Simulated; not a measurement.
Ta4N5

Input file:

```
crystal:
  lattice:
    - [-3.4127997732, 3.4127997732, 2.1268887579]
    - [3.4127997732, -3.4127997732, 2.1268887579]
    - [3.4127997732, 3.4127997732, -2.1268887579]
  atoms:
    - { symbol: Ta, position: [0.7843847855, 0.6048724996, 0.3892572851] }
    - { symbol: Ta, position: [0.3951275004, 0.7843847855, 0.1795122859] }
    - { symbol: Ta, position: [0.6048724996, 0.2156152145, 0.8204877141] }
    - { symbol: Ta, position: [0.2156152145, 0.3951275004, 0.6107427149] }
    - { symbol: "N", position: [0.5, 0.5, 0.0] }
    - { symbol: "N", position: [0.9081725663, 0.3059167656, 0.2140893319] }
    - { symbol: "N", position: [0.6940832344, 0.9081725663, 0.6022558007] }
    - { symbol: "N", position: [0.3059167656, 0.0918274337, 0.3977441993] }
    - { symbol: "N", position: [0.0918274337, 0.6940832344, 0.7859106681] }
basis:
  ecutwfc: 420
kpoints:
  mp_grid: { grid: [12, 12, 12] }
hamiltonian:
  xc: pbesol
scf:
  occupations: { method: gaussian, width: 0.15 }
output:
  forces: true
  stress: true
  eigenvalues: true
  write_density: true
  write_potential: true
  elf: true
  volumetric_format: npy
```

Run with:

```sh
dft run input.yaml --threads 2 --pin off --max-ram 5120MiB --backend cpu --events-out ev --progress --plain --runs-dir out
```

Below, planes, directions and counts refer to the conventional cell (a = 6.83 Å, b = 6.83 Å, c = 4.25 Å, α = 90.00°, β = 90.00°, γ = 90.00°).

Space group I4/m; a cell that goes back to a database of computed crystals (as listed there, or changed since), not necessarily the ambient phase; computed without spin polarisation.

Method: DFT PBEsol, scalar-relativistic, plane waves, PAW.

The density is the valence pseudo-density of a PAW calculation; it isn't the true density close to the nuclei.

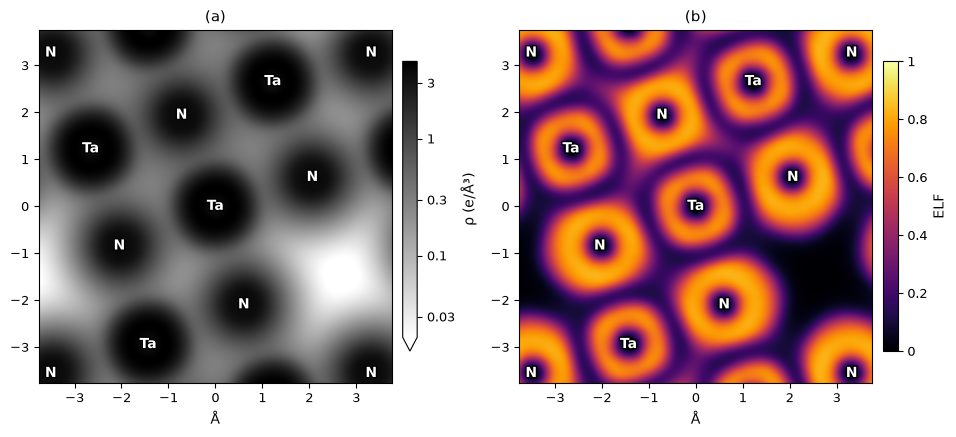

Figure 1. (a) valence electron density; (b) ELF on the (001) plane of the conventional cell.

Read the bonding off the picture.

Answer. Atoms in the plane: Ta and N.
Ta–N (2.07 Å): the density is about 0.75 e/Å³ at the midpoint; the ELF peaks at about 0.80 in the valence shell of N, 0.6 Å from its nucleus, and drops to about 0.20 between the two atoms (no localised pair shows between them).
Ta–Ta (2.93 Å): ρ at the midpoint is about 0.32 e/Å³; the ELF is about 0.30 at the midpoint.
Ta–N (2.16 Å): ρ at the midpoint is about 0.61 e/Å³; the ELF peaks at about 0.80 in the valence shell of N, 0.6 Å from its nucleus, and is about 0.20 at the midpoint; no shared electron pair shows on this line.
Ta–N (2.19 Å): ρ at the midpoint is about 0.58 e/Å³; the ELF peaks at about 0.80 in the valence shell of N, 0.7 Å from its nucleus, and is about 0.20 at the midpoint (no shared electron pair shows on this line).
Between the atoms the lowest density in this plane is 0.01 e/Å³.
The features right at Ta lie inside the PAW spheres, where the map follows smoothed inner orbitals and isn't to be read closely.

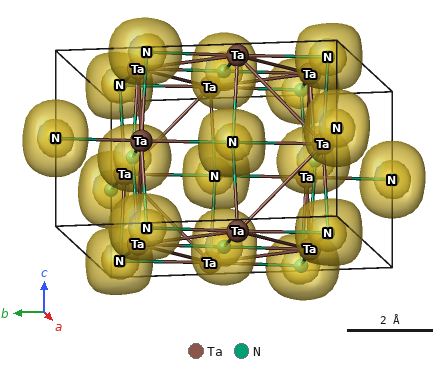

Figure 2. Isosurface of the ELF at 0.7 (yellow), seen at an oblique angle. Only the valence region is drawn (cores and ρ < 0.01 e/Å³ removed). Sticks mark near contacts.

Identify the bonds, lone pairs and shells in this picture.

Answer. At this value the surface marks out ten regions wrapped around N (the valence shell of each), counted in one cell of 18 atoms. Regions shared between cells count once.

Does the calculation give a band gap?

Answer. It has no gap at the Fermi level in this calculation; for some compounds with open d or f shells that is a failure of the functional, or of the magnetic order tried, and not a property.

Timing: a run of the PBEsol single point behind this (9 atoms in its input) needed 1.8 min (wall time) on 2 threads of AMD EPYC (Zen 3), with a peak memory of 0.96 GiB. The host was shared, and the program was a development build.
